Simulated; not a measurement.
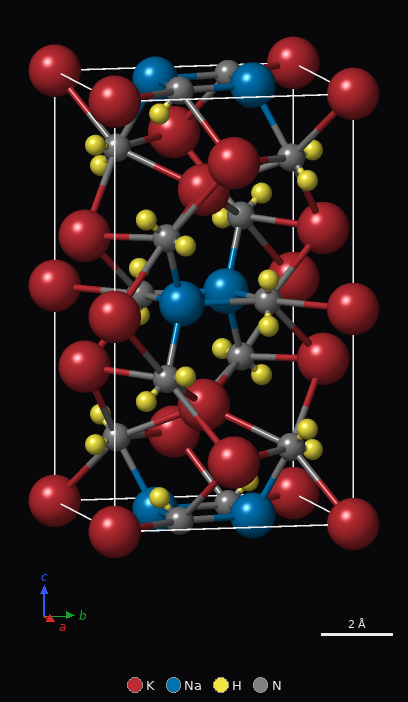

The input geometry (ball-and-stick view of the cell of the calculation, seen slightly off an axis).

# Run report: K2NaH6N3, field-gradient calculation (part 1 of 2)

System: K2NaH6N3 (P4₂/m, 48 atoms in the cell).
Method: DFT, PBE, plane-wave PAW, default files, scalar-relativistic, no spin polarisation.

The structure derives from an entry of the Crystallography Open Database.

**Output**
```
Engine: dft, aarch64-unknown-linux-gnu
Pseudopotentials: kind: paw
Pseudopotential: K, paw, valence charge 9, recommended cutoff 420 eV (normal), K.paw
Pseudopotential: Na, paw, valence charge 9, recommended cutoff 420 eV (normal), Na.paw
Pseudopotential: H, paw, valence charge 1, recommended cutoff 420 eV (normal), H.paw
Pseudopotential: N, paw, valence charge 5, recommended cutoff 420 eV (normal), N.paw
Functional definition: PBE
  parameter kappa = 0.804
  parameter beta = 0.06672455060314922
  exchange = pbe_x(kappa = kappa, mu = beta*pi^2/3)
  correlation = pbe_c(beta = beta)
Crystal: 48 atoms, lattice volume = 606.485 Å³
Basis set: ecut = 420 eV, 11885 PW (Γ), exchange–correlation on 96×96×180 points (8 copies of the dense FFT grid, shifted against one another)
Bands: 144, of which v1, the nominal top of the filled ones, is band 96 counted from 1 (95 counted from 0)
Symmetry: 8 space group operations
Space group: P42/m (ITA 84), of the structure as read, at distance tolerance 8.5e-5 Å
k-points: 12 of 48
Non-local potential: K, projectors of the file, l = 0: 3, l = 1: 2, l = 2: 2
Non-local potential: Na, projectors of the file, l = 0: 3, l = 1: 2, l = 2: 1
Non-local potential: H, projectors of the file, l = 0: 2, l = 1: 1
Non-local potential: N, projectors of the file, l = 0: 2, l = 1: 2, l = 2: 1
PAW form: soft (Blöchl's): semilocal exchange-correlation on the pseudo side does not see the compensation charge
PAW one-centre angular grid: K, 110 points (default); XC on 64 Gauss nodes
PAW one-centre angular grid: Na, 110 points (default); XC on 64 Gauss nodes
PAW one-centre angular grid: H, 110 points (default); XC on 64 Gauss nodes
PAW one-centre angular grid: N, 110 points (default); XC on 64 Gauss nodes
Initial density: superposition of atomic densities (neutral atoms: chi_scale 0, normalization atom), corrected by the library's trained network
Initial wavefunctions: pseudopotential atomic-orbital guess
Functional: x = pbe(κ = 0.804, μ = 0.2195149727645171), c = pbe(β = 0.06672455060314922)
SCF iter   1: F=—  HF=-23236.150297 eV  |F-HF|=—  |Δ(HF+E_count)|=         —  Δρ=2.38e-3  dr2=7.06e-2  ethr=1.77e-3  ⟨swp⟩=6.3  Hψ=7832  notcnv=0  defer=339
preconditioner: auto → Resta (q_TF=auto, 2.252 Å⁻¹)  ε∞=2.4  [insulator: Δε(μ)=2.357 eV  Ē_g=15.462 eV  σ=0.020 eV  W_gap=1.00  n_scr=132 (ndim 8)  ℏωp=18.1 eV  f_vac=0.110  D(μ)=0.00/eV (n_scr^D=0)  ε∞_Penn≈2.4]
SCF iter   2: F=—  HF=-23236.120671 eV  |F-HF|=—  |Δ(HF+E_count)|=   2.96e-2  Δρ=1.25e-3  dr2=1.91e-2  ethr=3.68e-5  ⟨swp⟩=2.4  Hψ=2504  notcnv=0  defer=503
SCF iter   3: F=—  HF=-23236.121368 eV  |F-HF|=—  |Δ(HF+E_count)|=   6.97e-4  Δρ=6.69e-4  dr2=4.46e-3  ethr=9.97e-6  ⟨swp⟩=2.1  Hψ=2163  notcnv=0  defer=503
SCF iter   4: F=—  HF=-23236.122122 eV  |F-HF|=—  |Δ(HF+E_count)|=   7.54e-4  Δρ=1.94e-4  dr2=3.27e-4  ethr=2.32e-6  ⟨swp⟩=2.0  Hψ=2162  notcnv=0  defer=503
SCF iter   5: F=—  HF=-23236.122481 eV  |F-HF|=—  |Δ(HF+E_count)|=   3.59e-4  Δρ=6.40e-5  dr2=3.00e-5  ethr=1.70e-7  ⟨swp⟩=2.0  Hψ=2289  notcnv=0  defer=503
SCF iter   6: F=—  HF=-23236.122927 eV  |F-HF|=—  |Δ(HF+E_count)|=   4.46e-4  Δρ=2.63e-5  dr2=4.54e-6  ethr=1.56e-8  ⟨swp⟩=2.5  Hψ=2485  notcnv=0  defer=503
SCF iter   7: F=—  HF=-23236.122931 eV  |F-HF|=—  |Δ(HF+E_count)|=   3.69e-6  Δρ=1.17e-5  dr2=7.56e-7  ethr=2.36e-9  ⟨swp⟩=2.0  Hψ=2180  notcnv=0  defer=503
SCF iter   8: F=-23236.122932 eV  HF=-23236.122932 eV  |F-HF|=1.63e-7  |Δ(HF+E_count)|=   8.60e-7  Δρ=3.29e-6  dr2=7.10e-8  ethr=5.21e-11  ⟨swp⟩=18.3  Hψ=15789  notcnv=0
SCF 1 converged in 8 iterations: F = -23236.122932 eV  dr2 = 7.10e-8
  greatest PAW one-centre occupation: 0.999 electrons in one spin orbital (limit 2), on the Na atom at site 11 (counted from 0), in its partial waves of l = 0
SCF converged after 8 iterations
Free energy (F): -23236.122932 eV
Harris-Foulkes:  -23236.122932 eV  (|F-HF|=1.63e-7)
Internal energy: -23236.122932 eV  (E = F + TS)
E sigma→0 (E₀):  -23236.122932 eV
Fermi energy:    3.442499 eV
--- Per-component energies (eV) ---
  E_band       = -2158.437145
  E_kinetic    = 4555.993945
  E_local      = -15084.373059  (includes V_loc(G=0)·N_el)
  E_nonlocal   = 1188.471263
  E_hartree    = 5298.755370
  E_xc         = -2206.884125
  E_vxc        = -2755.413256  (∫ρ·V_xc dr)
  E_paw        = -8869.391327  (= ΣΔE_a)
  E_vpaw       = -660.586798  (= ΣTr[D̂ρ^β])
  E_aug_tail   = -0.040525  (compensation charges beyond the density's cutoff)
  E_ewald      = -8118.654475
  E_smearing   = -0.000000  (= −TS)
  E_closure    = -0.000000  (closes the sum)
  Σ components = -23236.122932   (vs F -23236.122932, Δ=0.00e0)
--- Forces (eV/Å), atoms counted from 1 ---
  atom   1  K      0.00000000     0.00000000    -0.01924558
  atom   2  K      0.00000000     0.00000000    -0.01924558
  atom   3  K      0.00000000     0.00000000     0.01924558
  atom   4  K      0.00000000     0.00000000     0.01924558
  atom   5  K      0.00000000     0.00000000     0.00000000
  atom   6  K      0.00000000     0.00000000     0.00000000
  atom   7  K     -0.00000000     0.00000000     0.00000000
  atom   8  K      0.00000000     0.00000000     0.00000000
  atom   9  Na    -0.03699017     0.13825733     0.00000000
  atom  10  Na    -0.13825733    -0.03699017     0.00000000
  atom  11  Na     0.03699017    -0.13825733     0.00000000
  atom  12  Na     0.13825733     0.03699017     0.00000000
  atom  13  H     -3.16684353    -0.57401308     2.61025499
  atom  14  H      0.57401308    -3.16684353     2.61025499
  atom  15  H      3.16684353     0.57401308     2.61025499
  atom  16  H     -0.57401308     3.16684353     2.61025499
  atom  17  H      3.16684353     0.57401308    -2.61025499
  atom  18  H     -0.57401308     3.16684353    -2.61025499
  atom  19  H     -3.16684353    -0.57401308    -2.61025499
  atom  20  H      0.57401308    -3.16684353    -2.61025499
  atom  21  H      8.09548787   -14.26670163    -3.34863485
  atom  22  H     14.26670163     8.09548787    -3.34863485
  atom  23  H     -8.09548787    14.26670163    -3.34863485
  atom  24  H    -14.26670163    -8.09548787    -3.34863485
  atom  25  H     -8.09548787    14.26670163     3.34863485
  atom  26  H    -14.26670163    -8.09548787     3.34863485
  atom  27  H      8.09548787   -14.26670163     3.34863485
  atom  28  H     14.26670163     8.09548787     3.34863485
  atom  29  H     -1.08892262    -5.72110641     8.17468630
  atom  30  H      5.72110641    -1.08892262     8.17468630
  atom  31  H      1.08892262     5.72110641     8.17468630
  atom  32  H     -5.72110641     1.08892262     8.17468630
  atom  33  H      1.08892262     5.72110641    -8.17468630
  atom  34  H     -5.72110641     1.08892262    -8.17468630
  atom  35  H     -1.08892262    -5.72110641    -8.17468630
  atom  36  H      5.72110641    -1.08892262    -8.17468630
  atom  37  N     -4.93944533    14.68654679     0.83161898
  atom  38  N    -14.68654679    -4.93944533     0.83161898
  atom  39  N      4.93944533   -14.68654679     0.83161898
  atom  40  N     14.68654679     4.93944533     0.83161898
  atom  41  N      4.93944533   -14.68654679    -0.83161898
  atom  42  N     14.68654679     4.93944533    -0.83161898
  atom  43  N     -4.93944533    14.68654679    -0.83161898
  atom  44  N    -14.68654679    -4.93944533    -0.83161898
  atom  45  N      2.17947511    11.28892756     0.00000000
  atom  46  N    -11.28892756     2.17947511     0.00000000
  atom  47  N     -2.17947511   -11.28892756     0.00000000
  atom  48  N     11.28892756    -2.17947511     0.00000000
  max |Σ_I F_I| component: 6.22e-15 eV/Å
--- Stress (GPa, compression-positive) ---
       20.968596       0.000000       0.000000
       -0.000000      20.968596       0.000000
        0.000000       0.000000      16.926874
  P = ⅓ Tr σ = 19.6214 GPa (196.214 kbar)
--- PAW observables at the nuclei: V_zz in 10²¹ V/m², potentials from the cell's mean, atoms counted from 1 ---
  atom   1  K  V_zz =    -1.102958   η = 0.0928   by run symmetry: allowed   C_q = -1.6082 MHz
            electrostatic potential = -2061.810881 V   contact ρ = 34767.407939 e/Å³
  atom   2  K  V_zz =    -1.102958   η = 0.0928   by run symmetry: allowed   C_q = -1.6082 MHz
            electrostatic potential = -2061.810881 V   contact ρ = 34767.407939 e/Å³
  atom   3  K  V_zz =    -1.102958   η = 0.0928   by run symmetry: allowed   C_q = -1.6082 MHz
            electrostatic potential = -2061.810881 V   contact ρ = 34767.407939 e/Å³
  atom   4  K  V_zz =    -1.102958   η = 0.0928   by run symmetry: allowed   C_q = -1.6082 MHz
            electrostatic potential = -2061.810881 V   contact ρ = 34767.407939 e/Å³
  atom   5  K  V_zz =    +3.495133   η = 0.0000   by run symmetry: allowed   C_q = +5.0961 MHz
            electrostatic potential = -2061.868872 V   contact ρ = 34767.816363 e/Å³
  atom   6  K  V_zz =    +3.495133   η = 0.0000   by run symmetry: allowed   C_q = +5.0961 MHz
            electrostatic potential = -2061.868872 V   contact ρ = 34767.816363 e/Å³
  atom   7  K  V_zz =    -1.701842   η = 0.4496   by run symmetry: allowed   C_q = -2.4814 MHz
            electrostatic potential = -2061.505992 V   contact ρ = 34768.058651 e/Å³
  atom   8  K  V_zz =    -1.701842   η = 0.4496   by run symmetry: allowed   C_q = -2.4814 MHz
            electrostatic potential = -2061.505992 V   contact ρ = 34768.058651 e/Å³
  atom   9  Na V_zz =    +0.789506   η = 0.5042   by run symmetry: allowed   C_q = +1.9854 MHz
            electrostatic potential = -975.589001 V   contact ρ = 5905.293511 e/Å³
  atom  10  Na V_zz =    +0.789506   η = 0.5042   by run symmetry: allowed   C_q = +1.9854 MHz
            electrostatic potential = -975.589001 V   contact ρ = 5905.293511 e/Å³
  atom  11  Na V_zz =    +0.789506   η = 0.5042   by run symmetry: allowed   C_q = +1.9854 MHz
            electrostatic potential = -975.589001 V   contact ρ = 5905.293511 e/Å³
  atom  12  Na V_zz =    +0.789506   η = 0.5042   by run symmetry: allowed   C_q = +1.9854 MHz
            electrostatic potential = -975.589001 V   contact ρ = 5905.293511 e/Å³
  atom  13  H  V_zz =    +5.985057   η = 0.0917   by run symmetry: allowed   C_q = +0.4136 MHz
            electrostatic potential = -36.969028 V   contact ρ = 3.660513 e/Å³
  atom  14  H  V_zz =    +5.985057   η = 0.0917   by run symmetry: allowed   C_q = +0.4136 MHz
            electrostatic potential = -36.969028 V   contact ρ = 3.660513 e/Å³
  atom  15  H  V_zz =    +5.985057   η = 0.0917   by run symmetry: allowed   C_q = +0.4136 MHz
            electrostatic potential = -36.969028 V   contact ρ = 3.660513 e/Å³
  atom  16  H  V_zz =    +5.985057   η = 0.0917   by run symmetry: allowed   C_q = +0.4136 MHz
            electrostatic potential = -36.969028 V   contact ρ = 3.660513 e/Å³
  atom  17  H  V_zz =    +5.985057   η = 0.0917   by run symmetry: allowed   C_q = +0.4136 MHz
            electrostatic potential = -36.969028 V   contact ρ = 3.660513 e/Å³
  atom  18  H  V_zz =    +5.985057   η = 0.0917   by run symmetry: allowed   C_q = +0.4136 MHz
            electrostatic potential = -36.969028 V   contact ρ = 3.660513 e/Å³
  atom  19  H  V_zz =    +5.985057   η = 0.0917   by run symmetry: allowed   C_q = +0.4136 MHz
            electrostatic potential = -36.969028 V   contact ρ = 3.660513 e/Å³
  atom  20  H  V_zz =    +5.985057   η = 0.0917   by run symmetry: allowed   C_q = +0.4136 MHz
            electrostatic potential = -36.969028 V   contact ρ = 3.660513 e/Å³
  atom  21  H  V_zz =   +13.082129   η = 0.0579   by run symmetry: allowed   C_q = +0.9040 MHz
            electrostatic potential = -36.735246 V   contact ρ = 4.778108 e/Å³
  atom  22  H  V_zz =   +13.082129   η = 0.0579   by run symmetry: allowed   C_q = +0.9040 MHz
            electrostatic potential = -36.735246 V   contact ρ = 4.778108 e/Å³
  atom  23  H  V_zz =   +13.082129   η = 0.0579   by run symmetry: allowed   C_q = +0.9040 MHz
            electrostatic potential = -36.735246 V   contact ρ = 4.778108 e/Å³
  atom  24  H  V_zz =   +13.082129   η = 0.0579   by run symmetry: allowed   C_q = +0.9040 MHz
            electrostatic potential = -36.735246 V   contact ρ = 4.778108 e/Å³
  atom  25  H  V_zz =   +13.082129   η = 0.0579   by run symmetry: allowed   C_q = +0.9040 MHz
            electrostatic potential = -36.735246 V   contact ρ = 4.778108 e/Å³
  atom  26  H  V_zz =   +13.082129   η = 0.0579   by run symmetry: allowed   C_q = +0.9040 MHz
            electrostatic potential = -36.735246 V   contact ρ = 4.778108 e/Å³
  atom  27  H  V_zz =   +13.082129   η = 0.0579   by run symmetry: allowed   C_q = +0.9040 MHz
            electrostatic potential = -36.735246 V   contact ρ = 4.778108 e/Å³
  atom  28  H  V_zz =   +13.082129   η = 0.0579   by run symmetry: allowed   C_q = +0.9040 MHz
            electrostatic potential = -36.735246 V   contact ρ = 4.778108 e/Å³
  atom  29  H  V_zz =    +9.268450   η = 0.0666   by run symmetry: allowed   C_q = +0.6405 MHz
            electrostatic potential = -36.841312 V   contact ρ = 4.218216 e/Å³
  atom  30  H  V_zz =    +9.268450   η = 0.0666   by run symmetry: allowed   C_q = +0.6405 MHz
            electrostatic potential = -36.841312 V   contact ρ = 4.218216 e/Å³
  atom  31  H  V_zz =    +9.268450   η = 0.0666   by run symmetry: allowed   C_q = +0.6405 MHz
            electrostatic potential = -36.841312 V   contact ρ = 4.218216 e/Å³
  atom  32  H  V_zz =    +9.268450   η = 0.0666   by run symmetry: allowed   C_q = +0.6405 MHz
            electrostatic potential = -36.841312 V   contact ρ = 4.218216 e/Å³
  atom  33  H  V_zz =    +9.268450   η = 0.0666   by run symmetry: allowed   C_q = +0.6405 MHz
            electrostatic potential = -36.841312 V   contact ρ = 4.218216 e/Å³
  atom  34  H  V_zz =    +9.268450   η = 0.0666   by run symmetry: allowed   C_q = +0.6405 MHz
            electrostatic potential = -36.841312 V   contact ρ = 4.218216 e/Å³
  atom  35  H  V_zz =    +9.268450   η = 0.0666   by run symmetry: allowed   C_q = +0.6405 MHz
            electrostatic potential = -36.841312 V   contact ρ = 4.218216 e/Å³
  atom  36  H  V_zz =    +9.268450   η = 0.0666   by run symmetry: allowed   C_q = +0.6405 MHz
            electrostatic potential = -36.841312 V   contact ρ = 4.218216 e/Å³
  atom  37  N  V_zz =    +5.345982   η = 0.7844   by run symmetry: allowed   C_q = +2.6422 MHz
            electrostatic potential = -510.915548 V   contact ρ = 1412.865597 e/Å³
  atom  38  N  V_zz =    +5.345982   η = 0.7844   by run symmetry: allowed   C_q = +2.6422 MHz
            electrostatic potential = -510.915548 V   contact ρ = 1412.865597 e/Å³
  atom  39  N  V_zz =    +5.345982   η = 0.7844   by run symmetry: allowed   C_q = +2.6422 MHz
            electrostatic potential = -510.915548 V   contact ρ = 1412.865597 e/Å³
  atom  40  N  V_zz =    +5.345982   η = 0.7844   by run symmetry: allowed   C_q = +2.6422 MHz
            electrostatic potential = -510.915548 V   contact ρ = 1412.865597 e/Å³
  atom  41  N  V_zz =    +5.345982   η = 0.7844   by run symmetry: allowed   C_q = +2.6422 MHz
            electrostatic potential = -510.915548 V   contact ρ = 1412.865597 e/Å³
  atom  42  N  V_zz =    +5.345982   η = 0.7844   by run symmetry: allowed   C_q = +2.6422 MHz
            electrostatic potential = -510.915548 V   contact ρ = 1412.865597 e/Å³
  atom  43  N  V_zz =    +5.345982   η = 0.7844   by run symmetry: allowed   C_q = +2.6422 MHz
            electrostatic potential = -510.915548 V   contact ρ = 1412.865597 e/Å³
  atom  44  N  V_zz =    +5.345982   η = 0.7844   by run symmetry: allowed   C_q = +2.6422 MHz
            electrostatic potential = -510.915548 V   contact ρ = 1412.865597 e/Å³
  atom  45  N  V_zz =    -4.725079   η = 0.9330   by run symmetry: allowed   C_q = -2.3353 MHz
            electrostatic potential = -510.815007 V   contact ρ = 1412.711415 e/Å³
  atom  46  N  V_zz =    -4.725079   η = 0.9330   by run symmetry: allowed   C_q = -2.3353 MHz
            electrostatic potential = -510.815007 V   contact ρ = 1412.711415 e/Å³
  atom  47  N  V_zz =    -4.725079   η = 0.9330   by run symmetry: allowed   C_q = -2.3353 MHz
            electrostatic potential = -510.815007 V   contact ρ = 1412.711415 e/Å³
  atom  48  N  V_zz =    -4.725079   η = 0.9330   by run symmetry: allowed   C_q = -2.3353 MHz
            electrostatic potential = -510.815007 V   contact ρ = 1412.711415 e/Å³
--- Band table (eV; the first three rows and the last of 12) ---
```

Timing: the run behind this (48 atoms in its input) needed 3.9 min of wall time on one thread of Arm Neoverse N1. The command was `dft run input.yaml --threads 1 --pin off --max-ram 3072MiB --backend cpu --events-out ev --progress --plain --runs-dir out`. The host was shared with other jobs. The program was a development build.
